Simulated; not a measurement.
# MgIn2S4: a short molecular-dynamics run

A trajectory of MgIn2S4, a database structure with 14 atoms that was not relaxed first: 8 steps of 3 fs at constant energy, with velocities drawn for 900 K.

Method: DFT PBE, plane waves, PAW, scalar-relativistic, no spin polarisation.

### Step 1. The starting structure

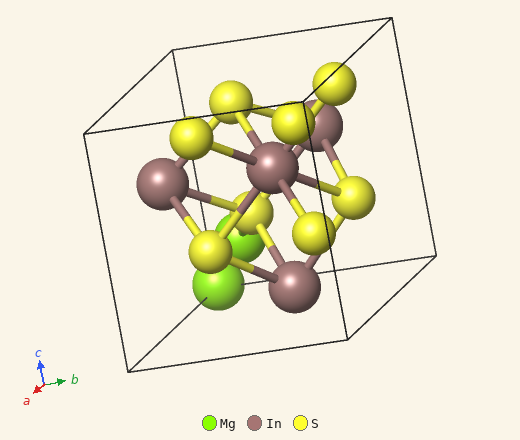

Start, viewed slightly off an axis; magnesium green, indium brown, sulfur yellow. Each atom of the cell is drawn once.

Structure file:

```cif
data_structure
_symmetry_space_group_name_H-M 'P 1'
_symmetry_Int_Tables_number 1
_cell_length_a 7.5090
_cell_length_b 7.5090
_cell_length_c 7.5090
_cell_angle_alpha 60.000
_cell_angle_beta 60.000
_cell_angle_gamma 60.000
_cell_volume 299.39
loop_
_atom_site_label
_atom_site_type_symbol
_atom_site_fract_x
_atom_site_fract_y
_atom_site_fract_z
_atom_site_occupancy
Mg1 Mg 0.00000 0.00000 0.00000 1
Mg2 Mg 0.25000 0.25000 0.25000 1
In1 In 0.62500 0.62500 0.62500 1
In2 In 0.12500 0.62500 0.62500 1
In3 In 0.62500 0.62500 0.12500 1
In4 In 0.62500 0.12500 0.62500 1
S1 S 0.38400 0.38400 0.38400 1
S2 S 0.40200 0.86600 0.86600 1
S3 S 0.38400 0.38400 0.84800 1
S4 S 0.86600 0.40200 0.86600 1
S5 S 0.84800 0.38400 0.38400 1
S6 S 0.86600 0.86600 0.86600 1
S7 S 0.38400 0.84800 0.38400 1
S8 S 0.86600 0.86600 0.40200 1
```

### Step 2. Dynamics

input.yaml reads:

```yaml
crystal:
  lattice:
    - [0.0, 5.309688, 5.309688]
    - [5.309688, 0.0, 5.309688]
    - [5.309688, 5.309688, 0.0]
  atoms:
    - { symbol: Mg, position: [0.0, 0.0, 0.0] }
    - { symbol: Mg, position: [0.25, 0.25, 0.25] }
    - { symbol: In, position: [0.625, 0.625, 0.625] }
    - { symbol: In, position: [0.125, 0.625, 0.625] }
    - { symbol: In, position: [0.625, 0.625, 0.125] }
    - { symbol: In, position: [0.625, 0.125, 0.625] }
    - { symbol: S, position: [0.384, 0.384, 0.384] }
    - { symbol: S, position: [0.402, 0.866, 0.866] }
    - { symbol: S, position: [0.384, 0.384, 0.848] }
    - { symbol: S, position: [0.866, 0.402, 0.866] }
    - { symbol: S, position: [0.848, 0.384, 0.384] }
    - { symbol: S, position: [0.866, 0.866, 0.866] }
    - { symbol: S, position: [0.384, 0.848, 0.384] }
    - { symbol: S, position: [0.866, 0.866, 0.402] }
kpoints:
  mp_grid: { grid: [3, 3, 3] }
magnetization:
  spin_polarized: false
scf:
  occupations: { method: cold, width: 0.15 }
  max_iter: 3
hamiltonian:
  pseudopotentials: { kind: paw }
  xc: pbe
basis:
  ecutwfc: 420
md:
  timestep: 3.0
  n_steps: 8
  ensemble: nve
  temperature: 900.0
  initial_velocities: maxwell_boltzmann
  seed: 277138
```

Started as:

```bash
dft run input.yaml --threads 2 --pin off --max-ram 2560MiB --backend cpu --events-out ev --progress --plain --runs-dir out
```

Standard output:

```text
Warning: md: disabling space-group detection — thermal motion breaks the input geometry's symmetry, so no spatial operation reduces the k-mesh or symmetrises the density; time reversal is kept, so that k and −k are solved as one point where they differ and the mesh holds both, and exact exchange and, on two spinor components, a DFT+U term hold to it where the run has them: on two components no moment then forms, and a state that bears one, which a typed moment (crystal.atoms[].spin; refused beside efield: under a hybrid functional) reaches, can lie lower, under hf by electronvolts; crystal.symmetry.detect: false (a key that needs symmetry detection or time reversal refuses this as the deck is read) with time_reversal: false beside it drops time reversal too
Warning: RAYON_NUM_THREADS=2 ignored (pool sized by the plan → 2); use --threads N
Engine: dft, x86_64-unknown-linux-gnu
Pseudopotentials: kind: paw
Pseudopotential: Mg, paw, valence charge 10, recommended cutoff 420 eV (normal), Mg.paw
Pseudopotential: In, paw, valence charge 13, recommended cutoff 420 eV (normal), In.paw
Pseudopotential: S, paw, valence charge 6, recommended cutoff 420 eV (normal), S.paw
Functional definition: PBE
  parameter kappa = 0.804
  parameter beta = 0.06672455060314922
  exchange = pbe_x(kappa = kappa, mu = beta*pi^2/3)
  correlation = pbe_c(beta = beta)
Crystal: 14 atoms, lattice volume = 299.390 Å³
Basis set: ecut = 420 eV, 5817 PW (Γ), exchange–correlation on 108×108×108 points (8 copies of the dense FFT grid, shifted against one another)
Bands: 74, of which v1, the nominal top of the filled ones, is band 60 counted from 1 (59 counted from 0)
Symmetry: 1 space group operations
k-points: 14 of 27 (time reversal used)
Non-local potential: Mg, projectors of the file, l = 0: 3, l = 1: 2, l = 2: 1
Non-local potential: In, projectors of the file, l = 0: 2, l = 1: 2, l = 2: 2, l = 3: 2
Non-local potential: S, projectors of the file, l = 0: 2, l = 1: 2, l = 2: 2
PAW form: soft (Blöchl's): semilocal exchange-correlation on the pseudo side does not see the compensation charge
PAW one-centre angular grid: Mg, 110 points (default); XC on 64 Gauss nodes
PAW one-centre angular grid: In, 590 points (default); XC on 64 Gauss nodes
PAW one-centre angular grid: S, 110 points (default); XC on 64 Gauss nodes
Initial density: superposition of atomic densities (neutral atoms: chi_scale 0, normalization atom), corrected by the library's trained network
Initial wavefunctions: pseudopotential atomic-orbital guess
Functional: x = pbe(κ = 0.804, μ = 0.2195149727645171), c = pbe(β = 0.06672455060314922)
SCF iter   1: F=—  HF=-33466.364180 eV  |F-HF|=—  |Δ(HF+E_count)|=         —  Δρ=6.41e-4  dr2=1.22e-3  ethr=1.77e-3  ⟨swp⟩=1.0  Hψ=5947  notcnv=0
preconditioner: auto → Resta (q_TF=auto, 2.343 Å⁻¹)  ε∞=3.8  [insulator: Δε(μ)=1.967 eV  Ē_g=13.170 eV  σ=0.150 eV  W_gap=1.00  n_scr=58 (ndim 8)  ℏωp=21.9 eV  f_vac=0.025  D(μ)=0.00/eV (n_scr^D=0)  ε∞_Penn≈3.8]
SCF iter   2: F=—  HF=-33466.363100 eV  |F-HF|=—  |Δ(HF+E_count)|=   1.08e-3  S|Δr|=    0.00e0  Δρ=3.52e-4  dr2=3.31e-4  ethr=1.02e-6  ⟨swp⟩=1.0  Hψ=2967  notcnv=0
SCF iter   3: F=—  HF=-33466.363549 eV  |F-HF|=—  |Δ(HF+E_count)|=   4.49e-4  S|Δr|=    0.00e0  Δρ=8.94e-5  dr2=1.62e-5  ethr=2.76e-7  ⟨swp⟩=1.0  Hψ=2968  notcnv=0
Error: did not converge after 3 iterations: dr2 = 1.62e-5 (threshold 1.00e-7), under the density mixer `msr1`, which `scf.mixing.algorithm: auto` chose by the deck's other keys (type `scf.mixing.algorithm: msr1` to keep it); raise `scf.max_iter`, which need not help a stalled SCF, or adjust the mixing (`scf.mixing`) or, under a smearing, its width (`scf.occupations.width`, in either direction: another width is another result); this run sums exchange and correlation on more points than the dense box has (`basis.xc_grid`), where a deck that converges on the dense box may not converge: try another level (where the key is left out runs that use forces, runs that use the stress, dielectric runs by a finite field, finite-displacement phonons, runs of phonons.displacement_patterns under a GGA or a meta-GGA, phonons by method: dfpt, dielectric runs by the response, runs on support functions, runs on PAW files under a meta-GGA or a hybrid on one, runs at kind: all_electron or under a hybrid on a GGA, runs under a text's formulas of a gradient, and runs on PAW files that evaluate rPW86 or Becke's exchange or LYP's correlation can take a finer level, which can go by the root key accuracy; a number is taken as typed), or, where it is served, `1`, the dense box, on which forces and the stress change with where the atoms sit on the grid; a lower level also moves a field's Born charges, by the response (dielectric, § Limitations, in the input reference) or by a finite field; under a meta-GGA, try another mixer (`scf.mixing.algorithm: anderson` or `broyden`); mind that the stability of the state on which such a run converges can go unchecked at the default of `scf.lower_state_search`; see `basis.xc_grid`, Limitations — the other mixer that `auto` picks from is left to try (`scf.mixing.algorithm: broyden`); it can need more iterations, either can converge an SCF that the other leaves open, and the two can end on different states; the input reference at `scf.mixing.algorithm` says more, and from which start to try it
```

It took 5.3 s on 2 threads of an x86-64 CPU, shared host; peak memory 0.71 GiB.

The first SCF did not converge, so no step was taken.

### Step 3. Reading the log

After 3 cycles the loop was ended unconverged. The density residual dr2 fell from 0.00122 to 1.6e-5 eV (threshold 1.0e-7) and was still falling. Its last energy is not a result.

The suspect setting: scf.max_iter is 3. The cap on SCF cycles is too low for this system: the loop was cut off before the input and output densities agreed.

What to do: raise the limit on cycles or leave it at its default.

### Step 4. Summary of results

```
quantity          value
 outcome  not converged
```

No trajectory came of this input.
